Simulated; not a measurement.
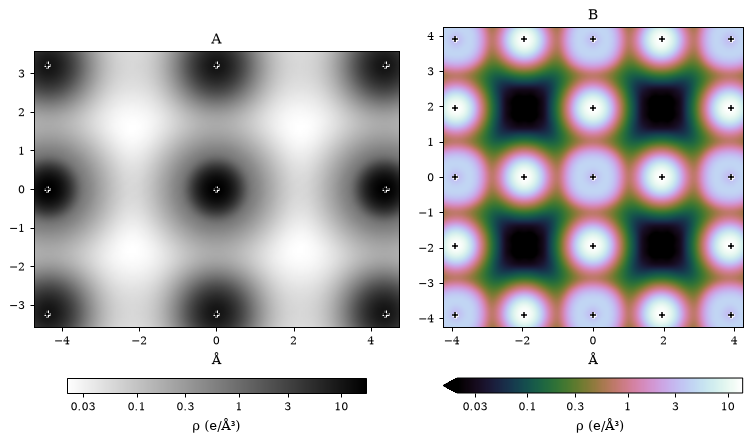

The valence charge density (pseudo) of 2 systems, each on a plane through atoms (crosses mark nuclei in the plane).

The calculation used DFT PBE, scalar-relativistic, plane waves, PAW.

System 1: TaF$_{3}$, the (110) plane of the conventional cell. Space group Cmmm; changed on purpose from its base cell (strain +0.0750 x Voigt [0, 0, 0, 0, 0, 1], atoms carried along); computed pressure about 25 GPa in this cell.

```yaml
crystal:
  lattice:
    - [3.75490, -3.75490, 0.00000]
    - [4.04749, 4.04749, 0.00000]
    - [0.00000, 0.00000, 3.90120]
  atoms:
    - { symbol: Ta, position: [0.00000, 0.00000, 0.00000] }
    - { symbol: Ta, position: [0.50000, 0.50000, 0.00000] }
    - { symbol: F, position: [0.25000, 0.25000, 0.00000] }
    - { symbol: F, position: [0.75000, 0.75000, 0.00000] }
    - { symbol: F, position: [0.75000, 0.25000, 0.00000] }
    - { symbol: F, position: [0.25000, 0.75000, 0.00000] }
    - { symbol: F, position: [0.00000, 0.00000, 0.50000] }
    - { symbol: F, position: [0.50000, 0.50000, 0.50000] }
```

System 2: TePb, the (100) plane of the conventional cell. Space group I4/mmm; changed on purpose from its base cell (strain -0.040 along x and y, +0.000 along z, atoms carried along); computed pressure about 7 GPa in this cell.

```
CELL_PARAMETERS angstrom
3.09792 -3.09792 0.00000
3.09792 3.09792 0.00000
0.00000 0.00000 6.45400
ATOMIC_POSITIONS crystal
Te 0.50000 0.50000 0.00000
Te 0.00000 0.00000 0.50000
Pb 0.00000 0.00000 0.00000
Pb 0.50000 0.50000 0.50000
```

Q: Which map belongs to which system?

A: Panel A is system 2, TePb: the plane holds Te and Pb. Te–Pb (3.23 Å): ρ at the midpoint is about 0.2 e/Å³. Panel B is system 1, TaF$_{3}$: the plane holds Ta and F. Ta–F (1.95 Å): ρ is about 0.79 e/Å³ halfway.

Of two timed runs behind this (PBE single point; inputs of 2 to 4 atoms), the shorter took 6.2 s of wall time and the longer 26 s, on one thread of Arm Neoverse V1 or Arm Neoverse V2. Launch command: `dft run input.yaml --threads 1 --pin off --max-ram 2560MiB --backend cpu --events-out ev --progress --plain --runs-dir out`. The hosts were shared, and the program was a development build.
